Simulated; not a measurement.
# Fe3PdN: the relaxed cell

This session works out its equilibrium cell, as the base for later structures, starting from Fe3PdN.

Program: an electronic-structure code. Level of theory: DFT PBEsol, scalar-relativistic, plane waves, PAW. These are calculated values, not measurements.

2 further runs of the same task are left out: 2 that didn't finish.

## Step 1: The structure to begin with

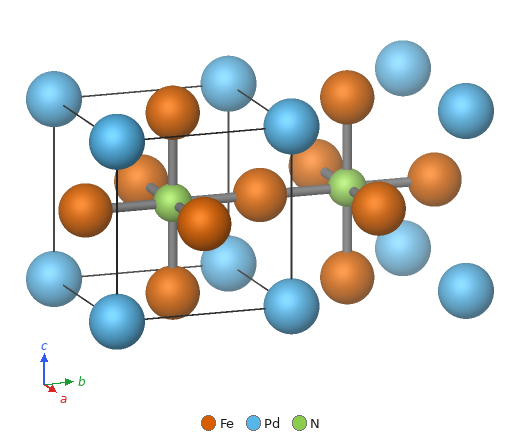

Start, viewed slightly off an axis; iron orange, palladium blue, nitrogen green. 1×2×1 cells are drawn. Atoms on the faces are drawn again on the opposite ones.

Structure file:

```xyz
5
Lattice="3.8502 0.0000 0.0000 0.0000 3.8502 0.0000 0.0000 0.0000 3.8502" Properties=species:S:1:pos:R:3 pbc="T T T"
Fe    1.9251    0.0000    1.9251
Fe    0.0000    1.9251    1.9251
Fe    1.9251    1.9251    0.0000
Pd    0.0000    0.0000    0.0000
N     1.9251    1.9251    1.9251
```

The structure comes from the Materials Project (structure only).

## Step 2: Probe: one point at the start

Contents of input.yaml:

```yaml
crystal:
  lattice:
    - [3.8502250333, 0.0, 0.0]
    - [0.0, 3.8502250333, 0.0]
    - [0.0, 0.0, 3.8502250333]
  atoms:
    - { symbol: Fe, position: [0.5, 0.0, 0.5], spin: 4.0 }
    - { symbol: Fe, position: [0.0, 0.5, 0.5], spin: 4.0 }
    - { symbol: Fe, position: [0.5, 0.5, 0.0], spin: 4.0 }
    - { symbol: Pd, position: [0.0, 0.0, 0.0], spin: 1.0 }
    - { symbol: "N", position: [0.5, 0.5, 0.5] }
basis:
  ecutwfc: 420
kpoints:
  mp_grid: { grid: [6, 6, 6] }
hamiltonian:
  xc: pbesol
scf:
  occupations: { method: gaussian, width: 0.1 }
  lower_state_search: "off"
output:
  forces: true
  stress: true
  eigenvalues: true
  populations: true
magnetization:
  spin_polarized: true
```

On the command line:

```console
> dft run input.yaml --threads 2 --pin off --max-ram 5120MiB --backend cpu --events-out ev --progress --plain --runs-dir out
```

The log of the run, cut to the lines that bear on the results:

```text
[...]
SCF converged after 15 iterations
Magnetization: 8.1301 μB (39.5650 up, 31.4350 down)
Absolute magnetization: 8.4846 μB (∫|ρ↑−ρ↓|, with the PAW one-centre terms)
Spin contamination: 0.1366 ħ² per cell (⟨S²⟩ above its minimum at these occupations)
Per-site moments (μB) at R_I (Å): [(2.378739485398266, 0.794108913118125), (2.3787394853982655, 0.794108913118125), (2.3787394853982646, 0.794108913118125), (0.42041059136766457, 1.1230395949330103), (0.027066758639023913, 0.794108913118125)]
Free energy (F): -20632.512775 eV
[...]
E sigma→0 (E₀):  -20632.501159 eV
Entropy (-TS):   -0.023233 eV (-4.647 meV/atom)
Fermi energy:    17.654469 eV
[...]
--- Forces (eV/Å), atoms counted from 1 ---
  atom   1  Fe     0.00000000    -0.00000000    -0.00000000
  atom   2  Fe     0.00000000    -0.00000000    -0.00000000
  atom   3  Fe     0.00000000    -0.00000000    -0.00000000
  atom   4  Pd     0.00000000     0.00000000     0.00000000
  atom   5  N      0.00000000     0.00000000    -0.00000000
[...]
--- Stress (GPa, compression-positive) ---
       -8.776637       0.000000       0.000000
        0.000000      -8.776637       0.000000
        0.000000       0.000000      -8.776637
  P = ⅓ Tr σ = -8.7766 GPa (-87.766 kbar)
--- Band table (eV; the first three rows and the last of 40) ---
[...]
--- Löwdin populations: 5 sites ---
  site symbol       q [e]    m [muB]
     0     Fe     15.6327     2.5936
     1     Fe     15.6327     2.5936
     2     Fe     15.6327     2.5936
     3     Pd     17.2941     0.4758
     4      N      5.7952     0.0937
  spilling = 0.014263 (of n_electrons = 71.000000)
```

Run time: 7.4 s. Hardware: 2 threads of Arm Neoverse V1, shared host; peak memory 0.37 GiB.

Site by site:

```csv
atom,moment in the atom's sphere (μB),Löwdin electrons
Fe1,2.38,15.63
Fe2,2.38,15.63
Fe3,2.38,15.63
Pd4,0.42,17.29
N5,0.03,5.80
```

The Löwdin counts miss 1.01 of the 71 electrons, which the atomic orbitals do not span, so they are no charges.

The probe gives pressure -8.8 GPa, largest force 0.00 eV/Å, gap on this mesh none (metal). Stress or forces are large, so a loose relaxation on a coarse mesh comes first.

## Step 3: Rough relaxation on the coarse mesh

Contents of input.yaml:

```yaml
crystal:
  lattice:
    - [3.8502250333, 0.0, 0.0]
    - [0.0, 3.8502250333, 0.0]
    - [0.0, 0.0, 3.8502250333]
  atoms:
    - { symbol: Fe, position: [0.5, 0.0, 0.5], spin: 2.62 }
    - { symbol: Fe, position: [0.0, 0.5, 0.5], spin: 2.62 }
    - { symbol: Fe, position: [0.5, 0.5, 0.0], spin: 2.62 }
    - { symbol: Pd, position: [0.0, 0.0, 0.0], spin: 0.46 }
    - { symbol: "N", position: [0.5, 0.5, 0.5] }
basis:
  ecutwfc: 420
kpoints:
  mp_grid: { grid: [6, 6, 6] }
hamiltonian:
  xc: pbesol
scf:
  occupations: { method: gaussian, width: 0.1 }
output:
  forces: true
  stress: true
  eigenvalues: true
  populations: true
magnetization:
  spin_polarized: true
relax:
  adjacent_minimum: "off"
  f_tol: 0.05
  max_steps: 80
  cell: { stress_tol: 0.5 }
```

On the command line:

```console
> dft run input.yaml --threads 2 --pin off --max-ram 5120MiB --backend cpu --events-out ev --progress --plain --runs-dir out
```

The log of the run:

```text
Warning: RAYON_NUM_THREADS=2 ignored (pool sized by the plan → 2); use --threads N
Engine: dft, aarch64-unknown-linux-gnu
Pseudopotentials: kind: paw
Pseudopotential: Fe, paw, valence charge 16, recommended cutoff 420 eV (normal), Fe.paw
Pseudopotential: Pd, paw, valence charge 18, recommended cutoff 420 eV (normal), Pd.paw
Pseudopotential: N, paw, valence charge 5, recommended cutoff 420 eV (normal), N.paw
Functional definition: PBEsol
  exchange = pbesol_x
  correlation = pbesol_c
Crystal: 5 atoms, lattice volume = 57.077 Å³
Basis set: ecut = 420 eV, 1141 PW (Γ), exchange–correlation on 54×54×54 points (8 copies of the dense FFT grid, shifted against one another)
Bands: 48, of which v1, the nominal top of the filled ones, is band 36 counted from 1 (35 counted from 0)
Symmetry: 48 space group operations
Space group: Pm-3m (ITA 221), of the structure as read, at distance tolerance 3.9e-5 Å
Magnetic group: BNS 221.92 (UNI 1594), of the structure as read, at distance tolerance 3.9e-5 Å
k-points: 20 of 216
Non-local potential: Fe, projectors of the file, l = 0: 3, l = 1: 2, l = 2: 3, l = 3: 1
Non-local potential: Pd, projectors of the file, l = 0: 2, l = 1: 2, l = 2: 2, l = 3: 1
Non-local potential: N, projectors of the file, l = 0: 2, l = 1: 2, l = 2: 1
PAW form: soft (Blöchl's): semilocal exchange-correlation on the pseudo side does not see the compensation charge
PAW frozen core: Fe, regenerated for the run's functional, and the local potential with it (the file was generated under x = pbe(κ = 0.804, μ = 0.2195149727645171), c = pbe(β = 0.06672455060314922))
PAW frozen core: Pd, regenerated for the run's functional, and the local potential with it (the file was generated under x = pbe(κ = 0.804, μ = 0.2195149727645171), c = pbe(β = 0.06672455060314922))
PAW frozen core: N, regenerated for the run's functional, and the local potential with it (the file was generated under x = pbe(κ = 0.804, μ = 0.2195149727645171), c = pbe(β = 0.06672455060314922))
PAW one-centre angular grid: Fe, 590 points (default); XC on 64 Gauss nodes
PAW one-centre angular grid: Pd, 590 points (default); XC on 64 Gauss nodes
PAW one-centre angular grid: N, 110 points (default); XC on 64 Gauss nodes
Initial density: superposition of atomic densities (chi_scale 0.1, normalization cell, long waves kept (reshape's long-wave potential 0.02 eV rms))
Starting moments: Σ|m| = 8.32 μB on 4 of 5 sites
Initial wavefunctions: pseudopotential atomic-orbital guess
Functional: x = pbesol(κ = 0.804, μ = 0.12345679012345678), c = pbesol(β = 0.046)
SCF iter   1: F=—  HF=-20632.276766 eV  |F-HF|=—  |Δ(HF+E_count)|=         —  Δρ=9.58e-2 (↑8.29e-2 ↓9.58e-2)  dr2=2.72e1  dr2_m=3.02e-1  M=8.080 μB ∫|m|=8.199 μB  β_m=0.30  ethr=3.10e-3  ⟨swp⟩=5.9  Hψ=6267  notcnv=0  defer=15
Mixer restart at iter 1: flushing history
preconditioner: auto → Kerker (q_TF=auto, 2.829 Å⁻¹)  [metal: Δε(μ)=0.044 eV  Ē_g=8.544 eV  σ=0.100 eV  W_gap=0.24  n_scr=26 (ndim 8)  ℏωp=30.7 eV  f_vac=0.000  D(μ)=5.97/eV (n_scr^D=80)]
spin=Collinear: Kerker preconditioning applied to the charge; magnetization (m = ρ↑ − ρ↓) channel mixes plain (no charge-response kernel on spin).
SCF iter   2: F=—  HF=-20631.646667 eV  |F-HF|=—  |Δ(HF+E_count)|=   6.30e-1  Δρ=3.86e-2 (↑3.18e-2 ↓3.86e-2)  dr2=2.20e0  dr2_m=2.65e-1  M=8.178 μB ∫|m|=8.359 μB  β_m=0.36  ethr=3.10e-3  ⟨swp⟩=2.7  Hψ=3559  notcnv=0  defer=164
SCF iter   3: F=—  HF=-20632.052069 eV  |F-HF|=—  |Δ(HF+E_count)|=   4.05e-1  Δρ=2.18e-2 (↑2.18e-2 ↓1.82e-2)  dr2=4.16e-1  dr2_m=1.17e-1  M=8.134 μB ∫|m|=8.383 μB  β_m=0.54  ethr=3.09e-3  ⟨swp⟩=2.0  Hψ=2431  notcnv=0  defer=164
SCF iter   4: F=—  HF=-20632.520560 eV  |F-HF|=—  |Δ(HF+E_count)|=   4.68e-1  Δρ=7.30e-3 (↑5.05e-3 ↓7.30e-3)  dr2=4.84e-2  dr2_m=5.75e-3  M=8.116 μB ∫|m|=8.430 μB  β_m=0.55  ethr=5.86e-4  ⟨swp⟩=2.6  Hψ=3330  notcnv=0  defer=162
SCF iter   5: F=—  HF=-20632.514017 eV  |F-HF|=—  |Δ(HF+E_count)|=         —  Δρ=3.39e-3 (↑3.39e-3 ↓2.27e-3)  dr2=3.32e-2  dr2_m=7.61e-4  M=8.137 μB ∫|m|=8.477 μB  β_m=0.55  ethr=6.81e-5  ⟨swp⟩=2.3  Hψ=3161  notcnv=0  defer=157
Mixer restart at iter 5: flushing history
SCF iter   6: F=—  HF=-20632.507610 eV  |F-HF|=—  |Δ(HF+E_count)|=   6.41e-3  Δρ=2.16e-3 (↑1.85e-3 ↓2.16e-3)  dr2=6.71e-3  dr2_m=2.59e-4  M=8.129 μB ∫|m|=8.474 μB  β_m=0.66  ethr=4.68e-5  ⟨swp⟩=1.1  Hψ=1925  notcnv=0  defer=157
SCF iter   7: F=—  HF=-20632.511226 eV  |F-HF|=—  |Δ(HF+E_count)|=   3.62e-3  Δρ=1.35e-3 (↑1.06e-3 ↓1.35e-3)  dr2=1.41e-3  dr2_m=4.19e-4  M=8.129 μB ∫|m|=8.480 μB  β_m=0.78  ethr=9.45e-6  ⟨swp⟩=2.9  Hψ=3413  notcnv=0  defer=159
SCF iter   8: F=—  HF=-20632.512874 eV  |F-HF|=—  |Δ(HF+E_count)|=   1.65e-3  Δρ=1.29e-3 (↑6.61e-4 ↓1.29e-3)  dr2=1.62e-3  dr2_m=9.02e-5  M=8.129 μB ∫|m|=8.482 μB  β_m=0.87  ethr=1.99e-6  ⟨swp⟩=2.0  Hψ=2968  notcnv=0  defer=159
SCF iter   9: F=—  HF=-20632.512948 eV  |F-HF|=—  |Δ(HF+E_count)|=   7.39e-5  Δρ=4.43e-4 (↑2.64e-4 ↓4.43e-4)  dr2=2.97e-4  dr2_m=7.04e-6  M=8.129 μB ∫|m|=8.483 μB  β_m=0.78  ethr=1.99e-6  ⟨swp⟩=2.2  Hψ=2615  notcnv=0  defer=159
SCF iter  10: F=—  HF=-20632.512911 eV  |F-HF|=—  |Δ(HF+E_count)|=   3.72e-5  Δρ=1.19e-4 (↑1.15e-4 ↓1.19e-4)  dr2=2.39e-5  dr2_m=4.02e-7  M=8.130 μB ∫|m|=8.484 μB  β_m=0.89  ethr=4.19e-7  ⟨swp⟩=2.0  Hψ=2774  notcnv=0  defer=159
SCF iter  11: F=—  HF=-20632.512776 eV  |F-HF|=—  |Δ(HF+E_count)|=   1.36e-4  Δρ=3.46e-5 (↑2.10e-5 ↓3.46e-5)  dr2=1.60e-6  dr2_m=5.86e-8  M=8.130 μB ∫|m|=8.484 μB  β_m=0.94  ethr=3.36e-8  ⟨swp⟩=2.2  Hψ=2533  notcnv=0  defer=159
SCF iter  12: F=—  HF=-20632.512775 eV  |F-HF|=—  |Δ(HF+E_count)|=   5.12e-8  Δρ=9.20e-6 (↑6.31e-6 ↓9.20e-6)  dr2=1.34e-7  dr2_m=7.13e-9  M=8.130 μB ∫|m|=8.484 μB  β_m=0.90  ethr=2.25e-9  ⟨swp⟩=2.0  Hψ=2699  notcnv=0  defer=159
SCF iter  13: F=-20632.512775 eV  HF=-20632.512775 eV  |F-HF|=6.87e-8  |Δ(HF+E_count)|=   1.59e-8  Δρ=6.83e-6 (↑2.72e-6 ↓6.83e-6)  dr2=7.59e-8  dr2_m=2.52e-9  M=8.130 μB ∫|m|=8.484 μB  ethr=1.41e-10  ⟨swp⟩=7.8  Hψ=7697  notcnv=0
SCF 1 converged in 13 iterations: F = -20632.512775 eV  dr2 = 7.59e-8
relax step   1: F+E_penalty+E_count = -20632.51277537 eV  Δ(F+E_penalty+E_count) = +0.000e0 eV  max|allowed force component| = 6.161e-29 eV/Å  Δτ_max = 0.0000 Å  P = -8.777 GPa  Ω = 57.077 Å³  (13 SCF iters, dr2 threshold 1.00e-7 eV, accepted)
[... 18 lines left out ...]
relax step   2: F+E_penalty+E_count = -20632.57543026 eV  Δ(F+E_penalty+E_count) = -6.265e-2 eV  max|allowed force component| = 8.646e-29 eV/Å  Δτ_max = 0.0000 Å  P = -3.221 GPa  Ω = 55.483 Å³  energy of the carried Pulay correction = +2.522e-3 eV  (9 SCF iters, dr2 threshold 5.00e-7 eV, accepted)
[... 14 lines left out ...]
relax step   3: F+E_penalty+E_count = -20632.58559380 eV  Δ(F+E_penalty+E_count) = -1.016e-2 eV  max|allowed force component| = 2.703e-29 eV/Å  Δτ_max = 0.0000 Å  P = +0.076 GPa  Ω = 54.600 Å³  energy of the carried Pulay correction = +3.951e-3 eV  (10 SCF iters, dr2 threshold 5.00e-7 eV, accepted)
[... 12 lines left out ...]
relax step   4: F+E_penalty+E_count = -20632.58215524 eV  Δ(F+E_penalty+E_count) = +3.439e-3 eV  max|allowed force component| = 1.168e-29 eV/Å  Δτ_max = 0.0000 Å  P = +0.017 GPa  Ω = 54.600 Å³  stress off target by 1.72e-2 GPa  SCF on the basis re-selected at this cell (its energy is not comparable with the rows above)  (8 SCF iters)
basis re-selected at this cell: Δ(F+E_penalty+E_count) = +3.439e-3 eV, ΔP = -0.058 GPa vs the last step (what re-selecting the basis moved, of the pressure what is left beyond the Pulay correction that the steps carried, after the strain that the cell walked since its last selection, with what the two solves' SCF thresholds leave and, on support functions, any second-order correction that the steps lacked; it is no measure of the basis error at this ecutwfc). This SCF's stress stands 1.72e-2 GPa from its target on what of the cell is left free (relax.cell.stress_tol is 5.00e-1 GPa) and its largest allowed force component is 1.17e-29 eV/Å (relax.f_tol is 5.00e-2 eV/Å): within both
SCF converged after 8 iterations
Magnetization: 7.9103 μB (39.4551 up, 31.5449 down)
Absolute magnetization: 8.2177 μB (∫|ρ↑−ρ↓|, with the PAW one-centre terms)
Spin contamination: 0.1204 ħ² per cell (⟨S²⟩ above its minimum at these occupations)
Per-site moments (μB) at R_I (Å): [(2.290619265065145, 0.7824523731113344), (2.290619265065144, 0.7824523731113344), (2.290619265065144, 0.7824523731113344), (0.4415808247203609, 1.1065547579650623), (0.022943067188350874, 0.7824523731113344)]
Free energy (F): -20632.582155 eV
Harris-Foulkes:  -20632.582155 eV  (|F-HF|=7.86e-10)
Internal energy: -20632.557773 eV  (E = F + TS)
E sigma→0 (E₀):  -20632.569964 eV
Entropy (-TS):   -0.024382 eV (-4.876 meV/atom)
Fermi energy:    18.618935 eV
--- Per-component energies (eV) ---
  E_band       = -780.109865
  E_kinetic    = 1694.401163
  E_local      = -8341.322725  (includes V_loc(G=0)·N_el)
  E_nonlocal   = 929.529245
  E_hartree    = 3459.672375
  E_xc         = -578.408601
  E_vxc        = -741.362216  (∫ρ·V_xc dr)
  E_paw        = -7812.790013  (= ΣΔE_a)
  E_vpaw       = -1240.699681  (= ΣTr[D̂ρ^β])
  E_aug_tail   = 0.002960  (compensation charges beyond the density's cutoff)
  E_ewald      = -9984.510405
  E_core_change = 0.868228  (= ΣΔE_core)
  E_smearing   = -0.024382  (= −TS)
  E_closure    = -0.000000  (closes the sum)
  Σ components = -20632.582155   (vs F -20632.582155, Δ=0.00e0)
--- Forces (eV/Å), atoms counted from 1 ---
  atom   1  Fe     0.00000000     0.00000000     0.00000000
  atom   2  Fe     0.00000000     0.00000000    -0.00000000
  atom   3  Fe     0.00000000     0.00000000     0.00000000
  atom   4  Pd     0.00000000     0.00000000     0.00000000
  atom   5  N      0.00000000     0.00000000     0.00000000
  max |Σ_I F_I| component: 3.63e-29 eV/Å
--- Stress (GPa, compression-positive) ---
        0.017239      -0.000000      -0.000000
       -0.000000       0.017239       0.000000
       -0.000000       0.000000       0.017239
  P = ⅓ Tr σ = 0.0172 GPa (0.172 kbar)
--- Band table (eV; the first three rows and the last of 40) ---
  k-point 0 ↑: bands = ["-69.7555", "-69.7193", "-69.7193", "-66.0729", "-36.1143", "-36.1143", "-36.1143", "-35.8310", "-35.8310", "-35.8310", "-35.8294", "-35.8294", "-35.8294", "-31.8182", "-31.8182", "-31.8182", "1.0295", "11.5668", "13.1808", "13.1808", "13.5010", "13.5010", "13.5010", "13.5547", "13.5547", "13.5547", "15.4799", "15.4799", "15.4799", "16.5083", "16.5083", "17.5112", "17.5112", "17.5112", "17.5240", "17.5240", "17.5661", "18.0237", "18.0237", "18.0237", "20.6014", "23.6823", "23.6823", "23.6823", "26.7125", "26.7125", "30.2414", "30.2414"]
[... 3 lines left out ...]
--- Relaxed structure (3 steps of the walk, 3 accepted, 1 SCFs on fresh bases) ---
  F+E_penalty+E_count = -20632.58215524 eV   max|allowed force component| = 1.168e-29 eV/Å   (the final SCF, on the basis selected at the relaxed cell)
  cell:  # Å, volume = 54.5999 Å³
    - [3.7937084756913184, -1.7654357823549661e-34, -3.851859888774472e-34]
    - [-1.7654357823549661e-34, 3.7937084756913184, 3.209883240645393e-35]
    - [-3.851859888774472e-34, 0.0, 3.7937084756913184]
  atoms:
    - { symbol: Fe, position: [0.5, -8.385720630276899e-38, 0.5] }
    - { symbol: Fe, position: [-3.2565905370850286e-37, 0.5, 0.5] }
    - { symbol: Fe, position: [0.5, 0.5, 4.0707381720091085e-38] }
    - { symbol: Pd, position: [4.559226751074195e-37, -5.129130092516956e-38, -1.058391924449664e-37] }
    - { symbol: N, position: [0.5, 0.5, 0.5] }
--- Löwdin populations: 5 sites ---
  site symbol       q [e]    m [muB]
     0     Fe     15.6579     2.5105
     1     Fe     15.6579     2.5105
     2     Fe     15.6579     2.5105
     3     Pd     17.2749     0.4932
     4      N      5.7518     0.0848
  spilling = 0.014080 (of n_electrons = 71.000000)
```

It took 21 s on 2 threads of Arm Neoverse V1, shared host; peak memory 0.36 GiB.

Step by step:

| step | E - E(step 1) (eV/cell) | largest force component (eV/Å) | pressure (GPa) | volume (Å³) |
| --- | --- | --- | --- | --- |
| 1 | 0.0000 | 0.0000 | -8.78 | 57.08 |
| 2 | -0.0627 | 0.0000 | -3.22 | 55.48 |
| 3 | -0.0728 | 0.0000 | 0.08 | 54.60 |
| 4 | -0.0694 | 0.0000 | 0.02 | 54.60 |

Step 1 is the start. Step 4 repeats the geometry before it on a plane-wave basis chosen anew for that cell, so its energy need not be comparable with the rows above.

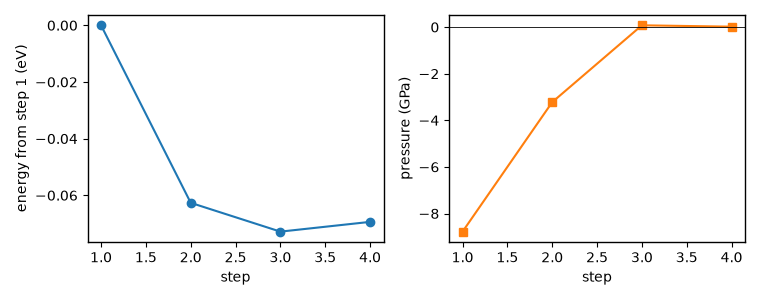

Energy and pressure along the relaxation.

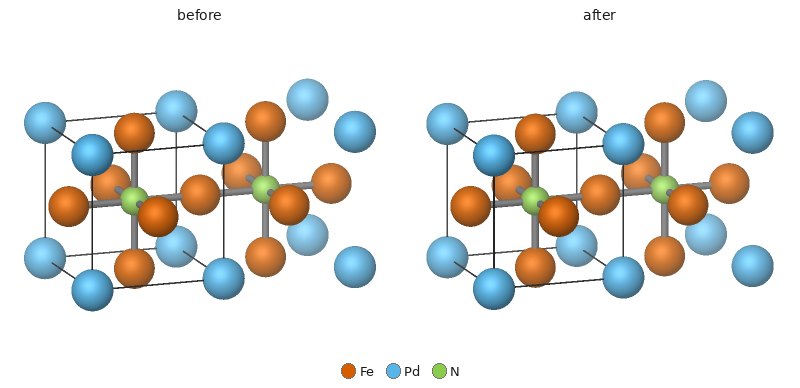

The structure before (left) and after (right) the relaxation, drawn at the same scale. The change is too small to see at this scale.

|  | before | after | change |
| --- | --- | --- | --- |
| a (Å) | 3.850 | 3.794 | -1.5 % |
| b (Å) | 3.850 | 3.794 | -1.5 % |
| c (Å) | 3.850 | 3.794 | -1.5 % |
| volume (Å³/atom) | 11.42 | 10.92 | -4.3 % |
| shortest distance (Å) | 1.925 | 1.897 | -1.5 % |
| space group (0.01 Å) | Pm-3m | Pm-3m | same |

Forces and stress were held to the start's 48 operations: a distortion of lower symmetry was not tested.

Per atom:

| atom | moment in the atom's sphere (μB) | Löwdin electrons |
| --- | --- | --- |
| Fe1 | 2.29 | 15.66 |
| Fe2 | 2.29 | 15.66 |
| Fe3 | 2.29 | 15.66 |
| Pd4 | 0.44 | 17.27 |
| N5 | 0.02 | 5.75 |

The Löwdin counts miss 1.00 of the 71 electrons, which the atomic orbitals do not span, so they are no charges.

## Step 4: Full relaxation

Contents of input.yaml:

```yaml
crystal:
  lattice:
    - [3.7937084757, 0.0, 0.0]
    - [0.0, 3.7937084757, 0.0]
    - [0.0, 0.0, 3.7937084757]
  atoms:
    - { symbol: Fe, position: [0.5, 0.0, 0.5], spin: 2.52 }
    - { symbol: Fe, position: [0.0, 0.5, 0.5], spin: 2.52 }
    - { symbol: Fe, position: [0.5, 0.5, 0.0], spin: 2.52 }
    - { symbol: Pd, position: [0.0, 0.0, 0.0], spin: 0.49 }
    - { symbol: "N", position: [0.5, 0.5, 0.5] }
basis:
  ecutwfc: 420
kpoints:
  mp_grid: { grid: [10, 10, 10] }
hamiltonian:
  xc: pbesol
scf:
  occupations: { method: gaussian, width: 0.1 }
output:
  forces: true
  stress: true
  eigenvalues: true
  populations: true
magnetization:
  spin_polarized: true
relax:
  adjacent_minimum: "off"
  f_tol: 0.005
  max_steps: 80
  cell: { stress_tol: 0.05 }
```

On the command line:

```console
> dft run input.yaml --threads 2 --pin off --max-ram 5120MiB --backend cpu --events-out ev --progress --plain --runs-dir out
```

The log of the run, cut to the lines that bear on the results:

```text
Warning: RAYON_NUM_THREADS=2 ignored (pool sized by the plan → 2); use --threads N
[...]
Pseudopotentials: kind: paw
Pseudopotential: Fe, paw, valence charge 16, recommended cutoff 420 eV (normal), Fe.paw
Pseudopotential: Pd, paw, valence charge 18, recommended cutoff 420 eV (normal), Pd.paw
Pseudopotential: N, paw, valence charge 5, recommended cutoff 420 eV (normal), N.paw
Functional definition: PBEsol
[...]
Crystal: 5 atoms, lattice volume = 54.600 Å³
Basis set: ecut = 420 eV, 1045 PW (Γ), exchange–correlation on 54×54×54 points (8 copies of the dense FFT grid, shifted against one another)
Bands: 48, of which v1, the nominal top of the filled ones, is band 36 counted from 1 (35 counted from 0)
Symmetry: 48 space group operations
Space group: Pm-3m (ITA 221), of the structure as read, at distance tolerance 3.8e-5 Å
[...]
  cell:  # Å, volume = 54.6097 Å³
    - [3.793935144504686, -1.2037062152420224e-35, 4.012354050806741e-36]
    - [-1.2037062152420224e-35, 3.793935144504686, -4.012354050806741e-36]
    - [4.012354050806741e-36, -4.012354050806741e-36, 3.793935144504686]
  atoms:
    - { symbol: Fe, position: [0.5000000000000001, -4.906015843663059e-40, 0.5000000000000001] }
    - { symbol: Fe, position: [-4.64780448346984e-39, 0.5000000000000001, 0.5000000000000001] }
    - { symbol: Fe, position: [0.5000000000000001, 0.5000000000000001, -5.938861284433119e-40] }
    - { symbol: Pd, position: [2.840324962120187e-38, 5.422438564047631e-40, 6.971706725204096e-40] }
    - { symbol: N, position: [0.5000000000000001, 0.5000000000000001, 0.5000000000000001] }
--- Löwdin populations: 5 sites ---
  site symbol       q [e]    m [muB]
     0     Fe     15.6574     2.5119
     1     Fe     15.6574     2.5119
     2     Fe     15.6574     2.5119
     3     Pd     17.2780     0.4901
     4      N      5.7543     0.0881
  spilling = 0.014020 (of n_electrons = 71.000000)
```

Run time: 40 s. Hardware: 2 threads of Arm Neoverse V1, shared host; peak memory 0.48 GiB.

Step by step:

```csv
step,E - E(step 1) (eV/cell),largest force component (eV/Å),pressure (GPa),volume (Å³)
1,0.0000,0.0000,0.07,54.60
2,0.0000,0.0000,0.03,54.61
3,0.0000,0.0000,0.03,54.61
```

Step 1 is the start. Step 3 repeats the geometry before it on a plane-wave basis chosen anew for that cell, so its energy need not be comparable with the rows above.

|  | before | after | change |
| --- | --- | --- | --- |
| a (Å) | 3.794 | 3.794 | 0.0 % |
| b (Å) | 3.794 | 3.794 | 0.0 % |
| c (Å) | 3.794 | 3.794 | 0.0 % |
| volume (Å³/atom) | 10.92 | 10.92 | 0.0 % |
| shortest distance (Å) | 1.897 | 1.897 | 0.0 % |
| space group (0.01 Å) | Pm-3m | Pm-3m | same |

Forces and stress were held to the start's 48 operations: a distortion of lower symmetry was not tested.

Site by site:

```csv
atom,moment in the atom's sphere (μB),Löwdin electrons
Fe1,2.29,15.66
Fe2,2.29,15.66
Fe3,2.29,15.66
Pd4,0.44,17.28
N5,0.02,5.75
```

The Löwdin counts miss 1.00 of the 71 electrons, which the atomic orbitals do not span, so they are no charges.

(Part 1 of 2 ends here.)
